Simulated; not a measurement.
## MnGaGe: density-of-states calculation (part 2 of 2)

The same run, continued: MnGaGe (P4/nmm, 6 atoms in the cell); DFT PBE, spin-orbit coupling, plane waves, PAW; cutoff 420 eV, 10×10×8 k-mesh, Gaussian smearing of 0.05 eV. The structure derives from a Materials Project entry.

Geometry of the input (Å; fractional positions):
```
3.9387  0.0000  0.0000
0.0000  3.9387  0.0000
0.0000  0.0000  5.8953
Mn 0.0000  0.0000  0.0000
Mn 0.5000  0.5000  0.0000
Ga 0.0000  0.5000  0.7044
Ga 0.5000  0.0000  0.2956
Ge 0.0000  0.5000  0.2793
Ge 0.5000  0.0000  0.7207
```

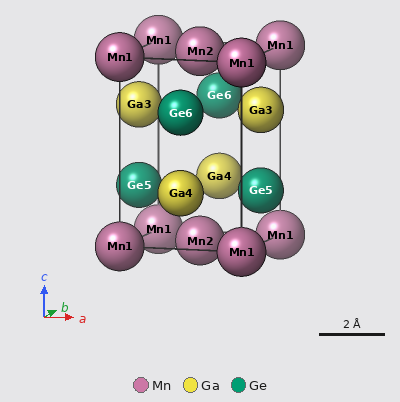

The structure (spheres-only view of the cell of the calculation, seen slightly off an axis; atoms are numbered from 1 in the order of the input).

Output, continued
```
--- Per-component energies (eV) ---
  E_band       = -648.776062
  E_kinetic    = 1071.550625
  E_local      = -11843.680598  (includes V_loc(G=0)·N_el)
  E_nonlocal   = 2171.381816
  E_hartree    = 5270.915801
  E_xc         = -519.797981
  E_vxc        = -540.533747  (∫ρ·V_xc dr)
  E_paw        = -10620.573086  (= ΣΔE_a)
  E_vpaw       = -2049.333480  (= ΣTr[D̂ρ^β])
  E_aug_tail   = 0.000104  (compensation charges beyond the density's cutoff)
  E_ewald      = -9484.769242
  E_smearing   = -0.003417  (= −TS)
  E_closure    = 0.000000  (closes the sum)
  Σ components = -23954.975979   (vs F -23954.975979, Δ=0.00e0)
--- Forces (eV/Å), atoms counted from 1 ---
  atom   1  Mn     0.00000000    -0.00000000     0.00000000
  atom   2  Mn     0.00000000    -0.00000000    -0.00000000
  atom   3  Ga    -0.00000000     0.00000000    -0.00052801
  atom   4  Ga    -0.00000000     0.00000000     0.00052801
  atom   5  Ge     0.00000000     0.00000000    -0.00214392
  atom   6  Ge     0.00000000     0.00000000     0.00214392
  max |Σ_I F_I| component: 1.04e-17 eV/Å
--- Stress (GPa, compression-positive) ---
        0.006510       0.000000       0.000000
        0.000000       0.006510       0.000000
        0.000000       0.000000      -0.043755
  P = ⅓ Tr σ = -0.0102 GPa (-0.102 kbar)
--- Band table (eV; the first three rows and the last of 105) ---
  k-point 0: bands = ["-66.6064", "-66.5824", "-64.2593", "-64.2331", "-35.9910", "-35.8881", "-35.5205", "-35.5046", "-35.0324", "-34.9162", "-33.3984", "-33.2876", "-32.9164", "-32.8924", "-32.7480", "-32.6181", "-11.3255", "-11.3249", "-11.3168", "-11.3160", "-11.2865", "-11.2859", "-11.2843", "-11.2840", "-10.7534", "-10.7529", "-10.7400", "-10.7393", "-10.7193", "-10.7133", "-10.7126", "-10.7068", "-10.7045", "-10.7044", "-10.6994", "-10.6990", "-1.6262", "-1.6260", "-1.6243", "-1.6217", "-1.6206", "-1.6200", "-1.5968", "-1.5938", "-1.1838", "-1.1781", "-1.1780", "-1.1749", "-1.1730", "-1.1686", "-1.1515", "-1.1495", "-1.1386", "-1.1315", "-1.1264", "-1.1262", "1.2682", "1.2710", "4.4173", "4.4598", "7.1179", "7.3132", "7.8814", "8.5054", "9.9208", "9.9476", "10.7978", "10.8754", "10.8779", "10.9518", "10.9775", "10.9852", "11.0259", "11.1546", "11.6736", "11.7992", "11.8914", "12.0472", "12.1464", "12.2031", "12.6212", "12.9927", "13.0830", "13.2432", "13.4294", "13.8801", "14.2521", "14.3068", "15.3530", "15.3942", "16.1810", "16.2923", "17.1614", "17.2667", "17.3207", "17.3811", "18.0749", "18.2110", "18.4404", "18.4834", "18.5949", "18.6777"]
  k-point 1: bands = ["-66.6064", "-66.5824", "-64.2593", "-64.2331", "-35.9910", "-35.8881", "-35.5205", "-35.5046", "-35.0324", "-34.9162", "-33.3984", "-33.2876", "-32.9164", "-32.8924", "-32.7480", "-32.6181", "-11.3257", "-11.3247", "-11.3169", "-11.3159", "-11.2865", "-11.2859", "-11.2842", "-11.2839", "-10.7535", "-10.7529", "-10.7400", "-10.7393", "-10.7193", "-10.7134", "-10.7126", "-10.7068", "-10.7045", "-10.7043", "-10.6993", "-10.6990", "-1.6264", "-1.6251", "-1.6238", "-1.6223", "-1.6200", "-1.6190", "-1.5971", "-1.5941", "-1.1826", "-1.1780", "-1.1769", "-1.1750", "-1.1728", "-1.1687", "-1.1514", "-1.1495", "-1.1393", "-1.1321", "-1.1266", "-1.1263", "1.3337", "1.3355", "4.1335", "4.1595", "7.3868", "7.6301", "8.0316", "8.6265", "9.8259", "9.8604", "10.6192", "10.7103", "10.7979", "10.8947", "11.0413", "11.1361", "11.2386", "11.2727", "11.3558", "11.7766", "11.8916", "12.0603", "12.1502", "12.2069", "12.6212", "13.1499", "13.4224", "13.4556", "13.5488", "13.8805", "14.2476", "14.3026", "15.3528", "15.3941", "15.8146", "15.9034", "16.7792", "16.8369", "17.1267", "17.2783", "17.7936", "17.8070", "18.2927", "18.6115", "18.8724", "18.8853"]
  k-point 2: bands = ["-66.6064", "-66.5824", "-64.2593", "-64.2331", "-35.9910", "-35.8881", "-35.5205", "-35.5046", "-35.0324", "-34.9162", "-33.3984", "-33.2876", "-32.9164", "-32.8924", "-32.7480", "-32.6181", "-11.3260", "-11.3244", "-11.3172", "-11.3156", "-11.2865", "-11.2859", "-11.2841", "-11.2838", "-10.7536", "-10.7527", "-10.7401", "-10.7392", "-10.7193", "-10.7134", "-10.7126", "-10.7068", "-10.7045", "-10.7041", "-10.6992", "-10.6988", "-1.6270", "-1.6230", "-1.6230", "-1.6225", "-1.6191", "-1.6165", "-1.5982", "-1.5951", "-1.1797", "-1.1776", "-1.1752", "-1.1740", "-1.1724", "-1.1691", "-1.1510", "-1.1496", "-1.1412", "-1.1341", "-1.1271", "-1.1264", "1.5271", "1.5292", "3.5437", "3.5479", "7.6874", "8.1654", "8.6584", "9.1225", "9.6621", "9.7053", "10.3946", "10.4618", "10.4906", "10.5922", "10.7981", "11.3948", "11.4811", "11.6339", "11.6918", "11.7220", "11.8923", "12.0927", "12.1725", "12.2299", "12.6211", "12.8422", "13.5225", "13.8772", "14.1126", "14.2395", "14.2953", "14.5326", "15.1225", "15.1905", "15.3552", "15.3937", "16.1253", "16.1607", "16.3488", "16.9024", "17.0614", "17.3744", "17.7513", "18.6217", "18.6569", "19.2938"]
  k-point 104: bands = ["-66.5943", "-66.5943", "-64.2460", "-64.2460", "-35.9459", "-35.9459", "-35.5123", "-35.5123", "-34.9718", "-34.9718", "-33.3535", "-33.3535", "-32.9040", "-32.9040", "-32.6771", "-32.6771", "-11.3234", "-11.3234", "-11.3145", "-11.3145", "-11.2843", "-11.2843", "-11.2837", "-11.2837", "-10.7505", "-10.7505", "-10.7368", "-10.7368", "-10.7173", "-10.7173", "-10.7105", "-10.7105", "-10.7013", "-10.7013", "-10.6960", "-10.6960", "-1.6467", "-1.6467", "-1.6400", "-1.6400", "-1.5963", "-1.5963", "-1.5931", "-1.5931", "-1.2024", "-1.2024", "-1.1960", "-1.1960", "-1.1445", "-1.1445", "-1.1443", "-1.1443", "-1.1328", "-1.1328", "-1.1278", "-1.1278", "4.9728", "4.9728", "4.9786", "4.9786", "7.2274", "7.2274", "7.2702", "7.2702", "8.3132", "8.3132", "8.5896", "8.5896", "8.7164", "8.7164", "8.7259", "8.7259", "10.6487", "10.6487", "11.2811", "11.2811", "11.6498", "11.6498", "11.7228", "11.7228", "12.4172", "12.4172", "12.6079", "12.6079", "14.2010", "14.2010", "14.2012", "14.2012", "14.6783", "14.6783", "15.7161", "15.7161", "16.3591", "16.3591", "16.4435", "16.4435", "17.4453", "17.4453", "18.5194", "18.5194", "19.2088", "19.2088"]
--- Löwdin populations: 6 sites ---
  site symbol       q [e]
     0     Mn     14.4520
     1     Mn     14.4520
     2     Ga     13.2875
     3     Ga     13.2875
     4     Ge     14.1065
     5     Ge     14.1065
  spilling = 0.003667 (of n_electrons = 84.000000)
--- Occupation matrices: 2 shells (Löwdin-built; ε = 2.00e-2, provisional) ---
  Mn0 d_3D: site group D2d (-42m)
  Mn0 d_3D spinor Tr n = 6.0474  λ = 0.192 0.305 0.317 0.498 0.583 0.705 0.838 0.843 0.847 0.920  [x2-y2 1.00 E3/2(1.00) | 2× xz 0.50 E1/2(0.50) | z2 1.00 E1/2(1.00) | xy 1.00 E3/2(1.00) | xy 1.00 E3/2(1.00) | 3× z2 0.33 E1/2(0.67) | x2-y2 1.00 E3/2(1.00)]
  Mn1 d_3D: site group D2d (-42m)
  Mn1 d_3D spinor Tr n = 6.0474  λ = 0.192 0.305 0.317 0.498 0.583 0.705 0.838 0.843 0.847 0.920  [x2-y2 1.00 E3/2(1.00) | 2× xz 0.50 E1/2(0.50) | z2 1.00 E1/2(1.00) | xy 1.00 E3/2(1.00) | xy 1.00 E3/2(1.00) | 3× z2 0.33 E1/2(0.67) | x2-y2 1.00 E3/2(1.00)]
  Tr n, λ and their labels are of the run-group-symmetrised matrices; stabiliser: 16 of 32 elements of G0×{1,Θ} (closed), max defect 2.5e-15 at τ = 4.2e-3
```

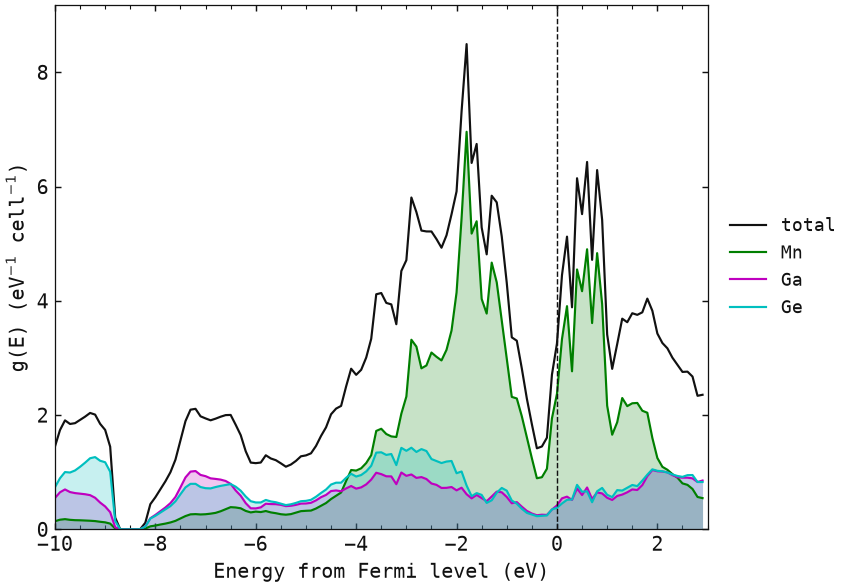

Density of states (projected on Löwdin-orthogonalised atomic shells), with energies from the Fermi level. There are states at the Fermi level: a metal at this level of theory.

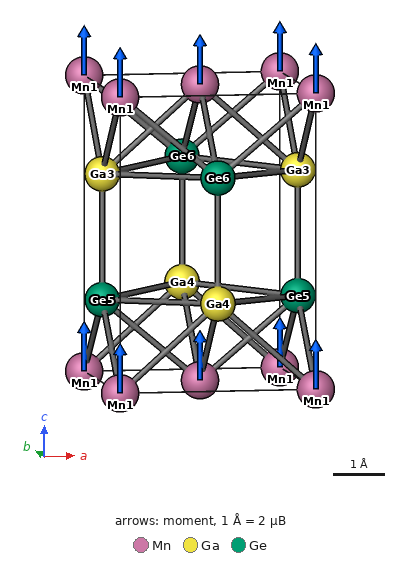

Magnetic moments of the sites as blue arrows (ball-and-stick view of the cell of the calculation, seen slightly off an axis; atoms are numbered from 1 in the order of the input); small moments hardly show. Site moments: Mn1, Mn2 (2.03 μB). They are counted near the atoms and needn't add up to the moment of the cell.

The PBE single point with spin-orbit coupling behind this (6 atoms in its input) took 4.2 min (wall time) on 2 threads of Intel Xeon Platinum 8375C (Ice Lake), with a peak memory of 2 GiB. The command was `dft run input.yaml --threads 2 --pin off --max-ram 5120MiB --backend cpu --events-out ev --progress --plain --runs-dir out`. The host was shared, and the program was a development build.
